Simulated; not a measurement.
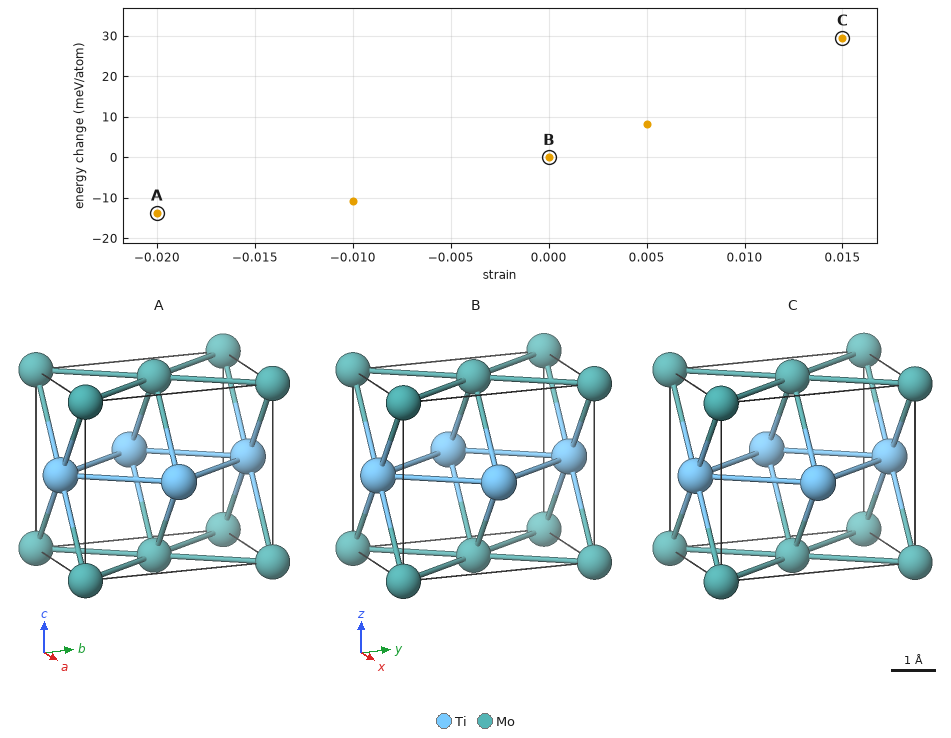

Energy scan for solid TiMo (Cmmm), in which the cell is strained equally along x and y, with the atoms kept at their fractional coordinates. x, y and z are the Cartesian axes of the input. The lettered frames are marked on the plot. A ball-and-stick model of the conventional cell (2 times the calculation's cell), seen slightly off an axis. Lengths and directions refer to the drawn axes.

All numbers below come from an electronic-structure code, DFT PBEsol, scalar-relativistic, plane waves, PAW. Settings: plane-wave cutoff 420 eV; k-point mesh 18 × 18 × 12; occupations gaussian; smearing width 0.15 eV; no spin polarisation. Energies (free energies at the smearing named) are counted from the cell as listed in its source, which wasn't relaxed.

**Describe the profile.**

The lowest computed point lies at the strain −0.02 (−13.7 meV/atom). At the ends of the scan the energy is −13.7 meV/atom (−0.02) and 29.5 meV/atom (0.015). The unrelaxed reference is under a pressure of −6.6 GPa, which tilts the curve. The distortion keeps the space group Cmmm. At the strain −0.02 the cell of the drawing goes a 3.187 → 3.123 Å, b 4.721 → 4.626 Å.

The computed points:

| strain | energy change (meV/atom) |
| --- | --- |
| −0.020 | −13.7 |
| −0.010 | −10.8 |
| 0.000 | 0.0 |
| 0.005 | 8.1 |
| 0.015 | 29.5 |

Run times: 5 of the runs behind this (PBEsol single point; inputs of 2 atoms) needed 15 to 19 s of wall time each (median 15 s), on one thread (processor not recorded). The program was a development build.
